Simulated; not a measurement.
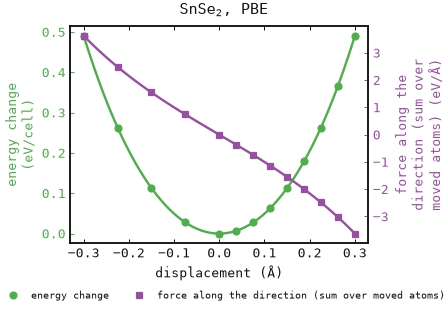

Plotted: energy change and force along the direction (sum over moved atoms) against displacement for SnSe₂, space group P-3m1 (No. 164).

The given structure:
```
CELL_PARAMETERS angstrom
3.81100 0.00000 0.00000
-1.90550 3.30042 0.00000
0.00000 0.00000 6.13700
ATOMIC_POSITIONS crystal
Sn 0.00000 0.00000 0.00000
Se 0.33333 0.66667 0.25000
Se 0.66667 0.33333 0.75000
```

Method: all atoms of one element of a crystal moved along a line, all else fixed, by plane-wave density functional theory with PAW datasets, free energies less that of the undisturbed cell; scalar-relativistic. Level: PBE, no spin polarisation.

```
       setting                                         value
   wave cutoff                                        420 eV
        k mesh                                       12×12×6
   occupations                                      Gaussian
smearing width                                       0.05 eV
       k shift                        (0, 0, 0) (mesh steps)
         start                                      as given
 moved element                                            Se
     direction  (0, -0.8203, -0.572) (Cartesian unit vector)
```

The points at displacement −0.225, −0.075, 0.15 and 0.3 follow from computed ones by symmetry.

Is the starting structure at a minimum along this coordinate?

Answer. Yes: the energy rises on both sides of the starting structure, which is therefore a minimum along this path.

What does the force along the direction (sum over moved atoms) do across the range?

Answer. It falls from 3.63 eV/Å at displacement −0.3000 Å to −3.63 eV/Å at 0.3000 Å, and changes sign near 0.000 Å.

Keep in mind: reference crystal is not relaxed.

Timing: 9 of the runs behind this (PBE single point; inputs of 3 atoms) took 14 to 42 s of wall time each (median 34 s), on one thread of Arm Neoverse V1 or Arm Neoverse V2. Launch command: `dft run input.yaml --threads 1 --pin off --max-ram 2560MiB --backend cpu --events-out ev --progress --plain --runs-dir out`. The hosts were shared with other jobs. The program was a development build.
